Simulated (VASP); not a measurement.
```xyz
10
Lattice="2.3556 0.0642 -0.0742 -1.1222 2.3409 0.0745 0.5854 -0.4251 20.3756" Properties=species:S:1:pos:R:3 pbc="T T T"
Al    1.2414    2.3857    0.0181
Al    0.8964    0.9966   10.1980
Co    1.8379    0.3736   18.2843
Co   -0.1954    1.7178    8.1580
Co    2.1976    0.1689    6.0589
Co    0.7253    1.0818   16.3290
Co    1.0819    0.8783    4.0516
Co   -0.3582    1.8143   14.3002
Co    2.0147    0.2902   12.2151
Co   -0.0232    1.6079    2.0784
```

Space group P1; a cell that goes back to a database of computed crystals (as listed there, or changed since), not necessarily the ambient phase; not relaxed (largest force 0.3 eV/Å); computed pressure about 5 GPa in this cell; spin-polarised.

Method: Kohn-Sham DFT of a periodic cell, PBE, VASP PAW PBE potentials, recommended in VASP.

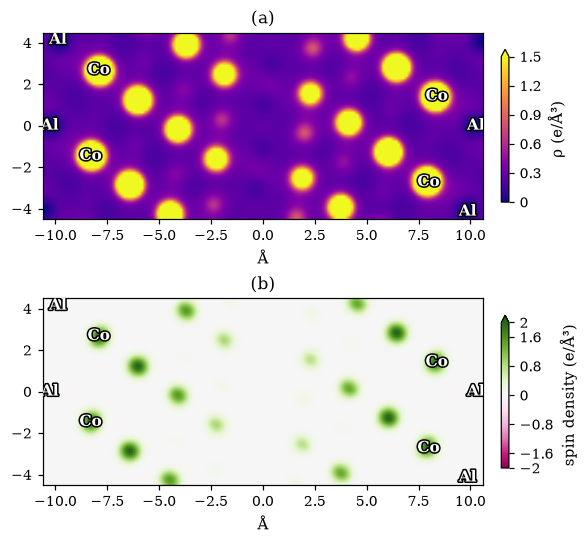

AlCo$_{4}$. (a) valence pseudo-density; (b) spin density on the (111) plane of the conventional cell.

Core electrons are frozen (PAW), and the valence fields are smoothed inside the atomic spheres.

Q: What do the fields say about this system?

A: Atoms in the plane: Al and Co. Atoms just off the plane (Al, 0.7 Å away and Co, 0.3 Å away) can leave unmarked features too. Al–Co (2.38 Å): the density is about 0.38 e/Å³ at the midpoint. Al–Co (2.44 Å): ρ is about 0.35 e/Å³ halfway. Between the atoms the lowest density in this plane is 0.18 e/Å³. The largest spin moments sit on Co: +1.7 μB (×4) and +1.3 μB (×4) in one cell of 10 atoms: parallel main moments (a ferromagnetic arrangement) in this solution. The cell of the calculation (10 atoms) carries 11.5 μB of net spin moment.

The PBE single point behind this (10 atoms in its input) took 43 min of wall time on one MPI rank of Intel Xeon 6975P-C (Granite Rapids). Launch command: `mpirun -np 1 vasp_std > vasp.out`. The host was shared with other jobs.
